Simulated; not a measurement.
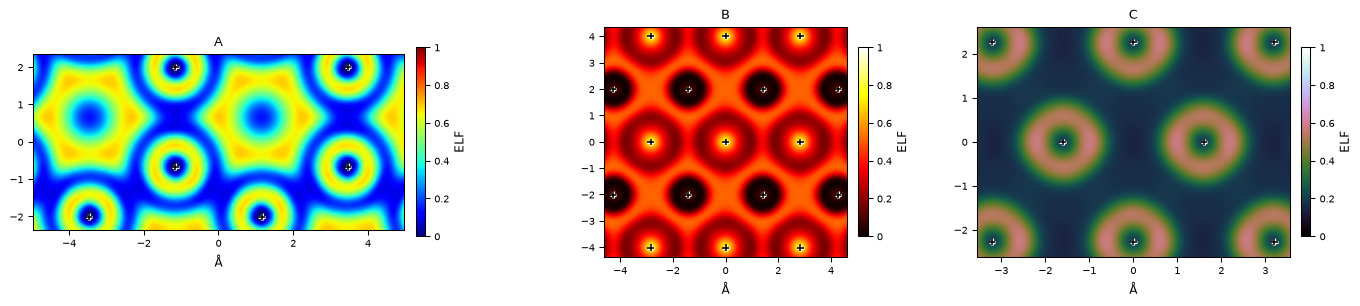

The electron localisation function of 3 systems, each on a plane through atoms (crosses mark nuclei in the plane).

Computed with an electronic-structure code, Kohn-Sham DFT of a periodic cell, r2SCAN, built-in PAW.

System 1: Ti, the (001) plane of the conventional cell. Space group P6/mmm; a cell that goes back to a database of computed crystals (as listed there, or changed since), not necessarily the ambient phase; computed pressure about −4 GPa in this cell.

```yaml
crystal:
  lattice:
    - [4.62748, 0.00000, 0.00000]
    - [-2.31374, 4.00751, 0.00000]
    - [0.00000, 0.00000, 2.86344]
  atoms:
    - { symbol: Ti, position: [0.66667, 0.33333, 0.50000] }
    - { symbol: Ti, position: [0.33333, 0.66667, 0.50000] }
    - { symbol: Ti, position: [0.00000, 0.00000, 0.00000] }
```

System 2: Pd, the (011) plane of the conventional cell. Space group Im-3m; a cell that goes back to a database of computed crystals (as listed there, or changed since), not necessarily the ambient phase; computed pressure about −13 GPa in this cell.

```
Pd
1.0
     3.20624    0.00000    0.00000
     0.00000    3.20624    0.00000
     0.00000    0.00000    3.20624
Pd
2
Direct
  0.00000 0.00000 0.00000
  0.50000 0.50000 0.50000
```

System 3: AlNi, the (110) plane of the conventional cell. Space group Pm-3m; computed pressure about 4 GPa in this cell; the program warned that a starting moment wasn't kept; spin-polarised, but the moments vanished.

Which map belongs to which system?

Panel A is system 1, Ti: the plane holds Ti. Ti–Ti (2.67 Å): the ELF is about 0.10 at the midpoint; no localised pair shows between them. Panel B is system 3, AlNi: the plane holds Ni and Al. Al–Ni (2.46 Å): the ELF is about 0.40 at the midpoint. Panel C is system 2, Pd: the plane holds Pd. Pd–Pd (2.78 Å): the ELF is about 0.20 at the midpoint; no localised pair shows between them.

Time and hardware: 3 timed runs behind this (r2SCAN single point) needed 4.3 to 13 s of wall time each, on 2 threads of various AMD EPYC and Intel Xeon processors. Launch command: `dft run input.yaml --threads 2 --pin off --max-ram 5632MiB --backend cpu --events-out ev --progress --plain --runs-dir out`. The hosts were shared, and the program was a development build.
